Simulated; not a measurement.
Nudged elastic band, with input and output: Al5Ga2N8 (part 2 of 2)

Al5Ga2N8 (defect cell, 15 atoms in the cell); DFT PBEsol, scalar-relativistic, plane waves, PAW, no spin polarisation; cutoff 420 eV, 4×4×4 k-mesh, Gaussian smearing of 0.05 eV. The structure derives from a Materials Project entry. The run did not end well. It belongs to a series of runs on one base structure; here: band between the two ends.

Geometry of the input (Å; fractional positions):
```
-4.4070  4.4070  0.0000
0.0000  4.4070  -4.4070
-4.4070  0.0000  -4.4070
Al 0.5000  -0.0000  0.0000
Al 0.5068  0.4932  0.0068
Al -0.0068  0.0068  0.4932
Al 0.5068  0.0068  0.4932
Al -0.0068  0.4932  0.0068
Ga 0.4971  0.5029  0.5029
Ga 0.0029  -0.0029  -0.0029
N  0.6247  0.1230  0.6276
N  0.1434  0.6215  0.0917
N  0.5917  0.6434  0.6434
N  0.1276  0.1247  0.1247
N  0.1215  0.6434  0.6434
N  0.6230  0.1247  0.1247
N  0.6247  0.6276  0.1230
N  0.1434  0.0917  0.6215
```

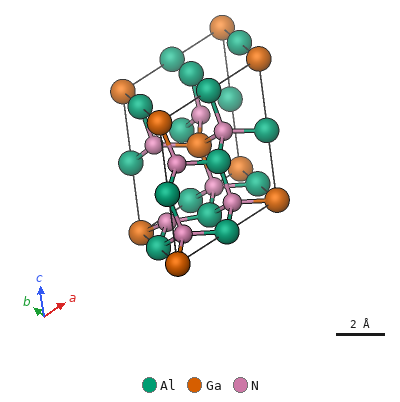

Figure 1. The input geometry (ball-and-stick view of the cell of the calculation, seen slightly off an axis).

**Output, continued**
```
--- Forces (eV/Å), atoms counted from 1 ---
  atom   1  Al     0.04716041     0.10446355     0.11029819
  atom   2  Al     0.06099600    -0.67387457    -0.63763867
  atom   3  Al     0.01273338    -0.02112522    -0.01971884
  atom   4  Al     0.14620897     0.05981656     0.03021574
  atom   5  Al    -0.21455088     0.07508019    -0.01002555
  atom   6  Ga     0.15040164     0.05885641     0.07703559
  atom   7  Ga    -0.19659626    -0.06031076     0.08559916
  atom   8  N      0.14501044     0.08543001     0.05598446
  atom   9  N     -0.14906413    -0.00737766     0.01137395
  atom  10  N      0.16818599     0.09796357     0.07669509
  atom  11  N     -0.07115420     0.02011113     0.03467493
  atom  12  N     -0.01373156     0.00299735    -0.04247260
  atom  13  N     -0.02899441     0.04422605     0.19438761
  atom  14  N     -0.07395410     0.26539504     0.06693475
  atom  15  N      0.01729947    -0.05162049    -0.03330577
  max |Σ_I F_I| component: 4.92e-5 eV/Å
--- Band table (eV; the first three rows and the last of 36) ---
  k-point 0: bands = ["-8.7417", "-7.4987", "-7.4865", "-7.3606", "-7.1766", "-7.1330", "-7.1074", "-6.7397", "-6.3315", "-6.3304", "-6.3091", "-6.2711", "-5.6521", "-5.5613", "-5.5593", "-5.2476", "-5.1392", "-5.1198", "-0.0260", "0.4812", "0.5996", "0.6715", "0.8298", "1.5366", "3.4397", "4.3206", "4.3524", "4.4199", "4.5210", "4.5609", "4.5921", "5.4462", "5.6780", "5.7768", "5.8172", "5.8867", "5.9779", "6.0274", "6.0407", "7.1497", "7.1802", "7.2511", "10.1215", "10.3686", "10.4341", "10.6667", "12.2979", "13.4162", "13.6253", "13.6487", "14.3171", "15.3441", "15.9518", "16.1092", "16.3561", "16.4369"]
  k-point 1: bands = ["-8.5509", "-7.5857", "-7.4521", "-7.3685", "-7.2154", "-7.1618", "-7.1287", "-6.7922", "-6.3304", "-6.3254", "-6.3127", "-6.2794", "-5.7581", "-5.6037", "-5.5702", "-5.3362", "-5.1825", "-5.1448", "0.3521", "0.7848", "0.9478", "1.0594", "1.3464", "1.7875", "3.4973", "3.8044", "3.8944", "4.0783", "4.5579", "4.6036", "4.6494", "4.9696", "5.0436", "5.1684", "5.5429", "5.6410", "5.6945", "5.9723", "6.0088", "6.6589", "7.1405", "7.2376", "10.9422", "11.0799", "11.1164", "11.3690", "12.7273", "13.7872", "13.9384", "14.0674", "14.6733", "15.0342", "15.2218", "15.4480", "16.1164", "16.4596"]
  k-point 2: bands = ["-8.1767", "-7.9034", "-7.3765", "-7.3574", "-7.2680", "-7.2094", "-7.1553", "-6.8586", "-6.3280", "-6.3203", "-6.3124", "-6.2997", "-5.7698", "-5.6536", "-5.5811", "-5.4511", "-5.2251", "-5.1614", "0.8883", "1.1098", "1.3881", "1.5618", "1.7798", "2.7196", "2.8893", "3.2703", "3.7030", "3.7691", "3.9524", "4.0706", "4.2934", "4.8299", "4.9724", "5.0195", "5.1892", "5.4141", "5.4450", "5.9612", "6.0314", "6.1276", "7.1117", "7.2058", "11.8791", "12.0153", "12.4033", "12.5068", "12.5595", "12.8634", "13.2674", "13.6333", "15.0457", "15.1786", "15.6553", "16.3014", "16.5625", "16.6503"]
  k-point 35: bands = ["-8.1432", "-7.9468", "-7.3713", "-7.3608", "-7.2531", "-7.2023", "-7.1572", "-6.8769", "-6.3277", "-6.3207", "-6.3117", "-6.3001", "-5.7389", "-5.6625", "-5.5774", "-5.4869", "-5.2424", "-5.1302", "0.9063", "1.0800", "1.3743", "1.5638", "1.7964", "2.6833", "2.9351", "3.3987", "3.7172", "3.7686", "3.9086", "4.0274", "4.3236", "4.8381", "4.9151", "5.0844", "5.1936", "5.3278", "5.4625", "5.9728", "6.0075", "6.0708", "7.0724", "7.2051", "11.9443", "12.1863", "12.2314", "12.3919", "12.5011", "13.0228", "13.1072", "13.8104", "14.9024", "15.3713", "15.8523", "16.1549", "16.4830", "16.8207"]
End of that report.
this run last wrote the band of iteration 5 to [file]
Error: NEB band did not converge after 5 iterations: max|band force component| = 2.18e0 eV/Å (threshold 5.0e-2); raise `neb.max_iterations` in a new run, which can start from the last band evaluated (`neb.initial_path`, with `crystal.atoms` and `neb.final_atoms` set to its first and last images), add images, or start from endpoints closer to local minima. Where this run's directory can be resumed (`checkpoint.write`), a resume goes on for up to `neb.max_iterations` more; to start a new run from the last band, take its images' positions from the `neb_iteration` event of iteration 5 (`data.images[].positions_ang`), in the event stream of the run that computed that iteration (not this run's, if it was resumed behind it). With `checkpoint.write`, `steps/00-neb/state/checkpoint.json` in the run directory holds the last saved band, under `neb.evaluated.images[].positions_ang` (a band under a hybrid functional on support functions is neither saved nor resumed: `neb.initial_path` says where its path is): check the last entry of `neb.iterations` there, which is earlier than 5 if that iteration was not saved or its write failed. If the band's step has no `state` directory and holds `state.next`, a write was cut short, and the file is under `state.next` instead (behind a loss of power it can be under `state.prev`)
this run wrote the band of iteration 5 to [file] as well, whether or not its events were kept: a new run's `neb.initial_path` can list its `images[].positions_ang`
a run's events are kept only if it was started with --events-out <file>, and are in that file
```

**The last band as extended XYZ (Å, eV, eV/Å)**
```
15
Lattice="-4.4070 4.4070 0.0000 0.0000 4.4070 -4.4070 -4.4070 0.0000 -4.4070" Properties=species:S:1:pos:R:3:forces:R:3 image=0 energy=-13147.33164
Al   -2.2035    2.2035    0.0000    0.0000   0.0000   0.0000
Al   -2.2639    4.4070   -2.2035   -0.0086   0.0000   0.0000
Al   -2.1431    0.0000   -2.2035    0.0087   0.0000   0.0000
Al   -4.4070    2.2639   -2.2035    0.0000   0.0086   0.0000
Al    0.0000    2.1431   -2.2035    0.0000  -0.0087   0.0000
Ga   -4.4070    4.4070   -4.4329   -0.0001   0.0001  -0.0003
Ga    0.0000    0.0000    0.0259    0.0000   0.0000   0.0004
N    -5.5188    3.2952   -3.3081   -0.0014  -0.0014  -0.0020
N    -1.0360    3.3710   -3.1433    0.0008   0.0008   0.0034
N    -5.4430    5.4430   -5.6707    0.0008  -0.0008  -0.0034
N    -1.1118    1.1118   -1.0989   -0.0014   0.0014   0.0020
N    -3.3710    3.3710   -5.6707   -0.0008   0.0008  -0.0034
N    -3.2952    3.2952   -1.0989    0.0014  -0.0014   0.0020
N    -3.2952    5.5188   -3.3081    0.0014   0.0014  -0.0020
N    -3.3710    1.0360   -3.1433   -0.0008  -0.0008   0.0034
15
Lattice="-4.4070 4.4070 0.0000 0.0000 4.4070 -4.4070 -4.4070 0.0000 -4.4070" Properties=species:S:1:pos:R:3:forces:R:3 image=1 energy=-13147.09653
Al   -2.2201    2.1812   -0.0244    0.0127   0.0197   0.0211
Al   -2.2837    4.2142   -2.3931    0.0610   0.6376   0.6739
Al   -2.1664    0.0549   -2.1560    0.0472  -0.1103  -0.1045
Al   -4.5205    2.2332   -2.2029    0.1462  -0.0302  -0.0598
Al    0.1265    2.1325   -2.1605   -0.2145   0.0100  -0.0751
Ga   -4.5195    4.4127   -4.4381    0.1504  -0.0770  -0.0589
Ga    0.1208    0.0402   -0.0117   -0.1966  -0.0856   0.0603
N    -5.6162    3.3069   -3.2882    0.1450  -0.0560  -0.0854
N    -0.8725    3.3447   -3.1835   -0.1491  -0.0114   0.0074
N    -5.5519    5.3365   -5.7608    0.1682  -0.0767  -0.0980
N    -1.0548    1.1352   -1.0923   -0.0712  -0.0347  -0.0201
N    -3.3362    3.3905   -5.5700   -0.0740  -0.0669  -0.2654
N    -3.3152    3.2337   -1.1635    0.0173   0.0333   0.0516
N    -3.3033    5.4630   -3.3534   -0.0137   0.0425  -0.0030
N    -3.3536    1.1115   -3.1400   -0.0290  -0.1944  -0.0442
15
Lattice="-4.4070 4.4070 0.0000 0.0000 4.4070 -4.4070 -4.4070 0.0000 -4.4070" Properties=species:S:1:pos:R:3:forces:R:3 image=2 energy=-13146.12310
Al   -2.2216    2.1614   -0.0491   -0.0260   0.0250   0.0500
Al   -2.3665    3.9335   -2.6796    0.1377   1.5674   1.6793
Al   -2.1941    0.0806   -2.1335    0.0483  -0.1448  -0.1117
Al   -4.5877    2.2141   -2.1941    0.1165  -0.1075  -0.0992
Al    0.2132    2.1218   -2.1280   -0.1964  -0.0226  -0.1580
Ga   -4.5964    4.4281   -4.4357    0.1733  -0.1324  -0.1207
Ga    0.2057    0.0685   -0.0443   -0.1862  -0.1302   0.0173
N    -5.6784    3.3063   -3.2767    0.1630  -0.0574  -0.0940
N    -0.7633    3.3380   -3.2035    0.4911  -0.1837  -0.1139
N    -5.6266    5.3309   -5.7462    0.0913  -0.6616  -0.7348
N    -1.0229    1.1372   -1.1019   -0.0730  -0.0180  -0.0170
N    -3.3107    3.3916   -5.4709   -0.1410  -0.0171  -0.4555
N    -3.3045    3.2063   -1.2239   -0.2010  -0.1383   0.2995
N    -3.2813    5.4086   -3.3679   -0.2722   0.3630  -0.1749
N    -3.3313    1.1885   -3.1586   -0.1254  -0.3418   0.0338
15
Lattice="-4.4070 4.4070 0.0000 0.0000 4.4070 -4.4070 -4.4070 0.0000 -4.4070" Properties=species:S:1:pos:R:3:forces:R:3 image=3 energy=-13145.11308
Al   -2.2235    2.1417   -0.0732   -0.0735   0.0017   0.0367
Al   -2.4635    3.6325   -2.9908   -1.1397   0.9150   0.9469
Al   -2.2042    0.0850   -2.1310    0.0152  -0.1162  -0.0871
Al   -4.6111    2.2075   -2.1916    0.0506  -0.0670  -0.0427
Al    0.2453    2.1124   -2.1261   -0.0942  -0.0248  -0.1958
Ga   -4.6289    4.4348   -4.4330    0.1213  -0.0925  -0.0161
Ga    0.2367    0.0659   -0.0652   -0.0927  -0.1515  -0.0176
N    -5.7031    3.2954   -3.2811    0.0874  -0.0395  -0.0736
N    -0.7530    3.3240   -3.2252    1.7457  -0.2104  -0.0851
N    -5.6457    5.4375   -5.6288    0.1117  -0.3513  -0.4341
N    -1.0079    1.1280   -1.1154   -0.0249  -0.0017  -0.0325
N    -3.2839    3.3806   -5.4030   -0.1388  -0.0104  -0.3361
N    -3.2737    3.2033   -1.2831   -0.1936  -0.1250   0.4221
N    -3.2422    5.3504   -3.3620   -0.2427   0.5450  -0.1082
N    -3.3077    1.2412   -3.1798   -0.1318  -0.2715   0.0232
15
Lattice="-4.4070 4.4070 0.0000 0.0000 4.4070 -4.4070 -4.4070 0.0000 -4.4070" Properties=species:S:1:pos:R:3:forces:R:3 image=4 energy=-13144.76831
Al   -2.2165    2.1296   -0.0876   -0.0482   0.0387   0.0484
Al   -2.4999    3.3163   -3.3163   -1.7463   0.0688  -0.0688
Al   -2.2165    0.0876   -2.1296   -0.0482  -0.0484  -0.0387
Al   -4.6290    2.1944   -2.1944    0.0022  -0.0394   0.0394
Al    0.2638    2.1197   -2.1197   -0.0717   0.0862  -0.0862
Ga   -4.6560    4.4382   -4.4382    0.0210  -0.0198   0.0198
Ga    0.2528    0.0650   -0.0650   -0.0771  -0.0765   0.0765
N    -5.7177    3.2871   -3.2871    0.0333   0.0180  -0.0180
N    -0.7465    3.2770   -3.2770    2.1829  -0.0793   0.0793
N    -5.6796    5.5331   -5.5331    0.0117   0.0625  -0.0625
N    -0.9971    1.1225   -1.1225    0.0460   0.0233  -0.0233
N    -3.2400    3.3677   -5.3302   -0.0697  -0.0014  -0.2566
N    -3.2721    3.1927   -1.3035   -0.0831  -0.0553   0.2339
N    -3.2400    5.3302   -3.3677   -0.0697   0.2566   0.0014
N    -3.2721    1.3035   -3.1927   -0.0831  -0.2339   0.0553
15
Lattice="-4.4070 4.4070 0.0000 0.0000 4.4070 -4.4070 -4.4070 0.0000 -4.4070" Properties=species:S:1:pos:R:3:forces:R:3 image=5 energy=-13145.11308
Al   -2.2042    2.1310   -0.0850    0.0152   0.0871   0.1162
Al   -2.4635    2.9908   -3.6325   -1.1397  -0.9469  -0.9150
Al   -2.2235    0.0732   -2.1417   -0.0735  -0.0367  -0.0017
Al   -4.6111    2.1916   -2.2075    0.0506   0.0427   0.0670
Al    0.2453    2.1261   -2.1124   -0.0942   0.1958   0.0248
Ga   -4.6289    4.4330   -4.4348    0.1213   0.0161   0.0925
Ga    0.2367    0.0652   -0.0659   -0.0927   0.0176   0.1515
N    -5.7031    3.2811   -3.2954    0.0874   0.0736   0.0395
N    -0.7530    3.2252   -3.3240    1.7457   0.0851   0.2104
N    -5.6457    5.6288   -5.4375    0.1117   0.4341   0.3512
N    -1.0079    1.1154   -1.1280   -0.0249   0.0325   0.0018
N    -3.2422    3.3620   -5.3504   -0.2427   0.1082  -0.5450
N    -3.3077    3.1798   -1.2412   -0.1318  -0.0232   0.2715
N    -3.2839    5.4030   -3.3806   -0.1388   0.3361   0.0104
N    -3.2737    1.2831   -3.2033   -0.1936  -0.4221   0.1250
15
Lattice="-4.4070 4.4070 0.0000 0.0000 4.4070 -4.4070 -4.4070 0.0000 -4.4070" Properties=species:S:1:pos:R:3:forces:R:3 image=6 energy=-13146.12310
Al   -2.1941    2.1335   -0.0806    0.0483   0.1117   0.1448
Al   -2.3665    2.6796   -3.9335    0.1377  -1.6793  -1.5674
Al   -2.2216    0.0491   -2.1614   -0.0260  -0.0500  -0.0250
Al   -4.5877    2.1941   -2.2141    0.1165   0.0992   0.1075
Al    0.2132    2.1280   -2.1218   -0.1964   0.1580   0.0226
Ga   -4.5964    4.4357   -4.4281    0.1733   0.1207   0.1324
Ga    0.2057    0.0443   -0.0685   -0.1862  -0.0173   0.1303
N    -5.6784    3.2767   -3.3063    0.1630   0.0940   0.0574
N    -0.7633    3.2035   -3.3380    0.4911   0.1139   0.1837
N    -5.6266    5.7462   -5.3309    0.0913   0.7348   0.6616
N    -1.0229    1.1019   -1.1372   -0.0730   0.0170   0.0180
N    -3.2813    3.3679   -5.4086   -0.2722   0.1749  -0.3630
N    -3.3313    3.1586   -1.1885   -0.1254  -0.0338   0.3418
N    -3.3107    5.4709   -3.3916   -0.1410   0.4555   0.0171
N    -3.3045    1.2239   -3.2063   -0.2010  -0.2995   0.1383
15
Lattice="-4.4070 4.4070 0.0000 0.0000 4.4070 -4.4070 -4.4070 0.0000 -4.4070" Properties=species:S:1:pos:R:3:forces:R:3 image=7 energy=-13147.09653
Al   -2.1664    2.1560   -0.0549    0.0472   0.1045   0.1103
Al   -2.2837    2.3931   -4.2142    0.0610  -0.6739  -0.6376
Al   -2.2201    0.0244   -2.1812    0.0127  -0.0211  -0.0197
Al   -4.5205    2.2029   -2.2332    0.1462   0.0598   0.0302
Al    0.1265    2.1605   -2.1325   -0.2146   0.0751  -0.0100
Ga   -4.5195    4.4381   -4.4127    0.1504   0.0589   0.0770
Ga    0.1208    0.0117   -0.0402   -0.1966  -0.0603   0.0856
N    -5.6162    3.2882   -3.3069    0.1450   0.0854   0.0560
N    -0.8725    3.1835   -3.3447   -0.1491  -0.0074   0.0114
N    -5.5519    5.7608   -5.3365    0.1682   0.0980   0.0767
N    -1.0548    1.0923   -1.1352   -0.0712   0.0201   0.0347
N    -3.3033    3.3534   -5.4630   -0.0137   0.0030  -0.0425
N    -3.3536    3.1400   -1.1115   -0.0290   0.0442   0.1944
N    -3.3362    5.5700   -3.3905   -0.0740   0.2654   0.0669
N    -3.3152    1.1635   -3.2337    0.0173  -0.0516  -0.0333
15
Lattice="-4.4070 4.4070 0.0000 0.0000 4.4070 -4.4070 -4.4070 0.0000 -4.4070" Properties=species:S:1:pos:R:3:forces:R:3 image=8 energy=-13147.33164
Al   -2.1431    2.2035    0.0000    0.0086   0.0000   0.0000
Al   -2.2639    2.2035   -4.4070   -0.0086   0.0000   0.0000
Al   -2.2035    0.0000   -2.2035    0.0000   0.0000   0.0000
Al   -4.4070    2.2035   -2.2639    0.0000   0.0000  -0.0086
Al    0.0000    2.2035   -2.1431   -0.0001   0.0000   0.0086
Ga   -4.4070    4.4329   -4.4070    0.0000   0.0003   0.0000
Ga    0.0000   -0.0259    0.0000    0.0000  -0.0004   0.0000
N    -5.5188    3.3081   -3.2952   -0.0014   0.0020   0.0014
N    -1.0360    3.1433   -3.3710    0.0008  -0.0034  -0.0008
N    -5.4430    5.6707   -5.4430    0.0008   0.0034   0.0008
N    -1.1118    1.0989   -1.1118   -0.0014  -0.0020  -0.0014
N    -3.2952    3.3081   -5.5188    0.0014   0.0020  -0.0014
N    -3.3710    3.1433   -1.0360   -0.0008  -0.0034   0.0008
N    -3.3710    5.6707   -3.3710   -0.0008   0.0034  -0.0008
N    -3.2952    1.0989   -3.2952    0.0014  -0.0020   0.0014
```

**What the run reported**

| quantity | value |
| --- | --- |
| outcome | not converged |
| highest image above the start (band not converged) | 2.563 eV |
| highest image above the end | 2.563 eV |
| wall time | 6.1 min (CPU time 21 min) |
| peak memory | 2 GiB |

**What went wrong**

The run did not converge: “NEB band did not converge after 5 iterations: max|band force component| = 2.18e0 eV/Å (threshold 5.0e-2); raise `neb.max_iterations` in a new run, which can start from the last band evaluated (`neb.initial_path`, with `crystal.atoms` and `neb.final_atoms` set to its first and last images), add images, or start from endpoints closer to local minima …” Its last values aren't those of a finished run.

Hardware: 4 threads of Arm Neoverse V1. The host was shared with other jobs. The program was a development build.
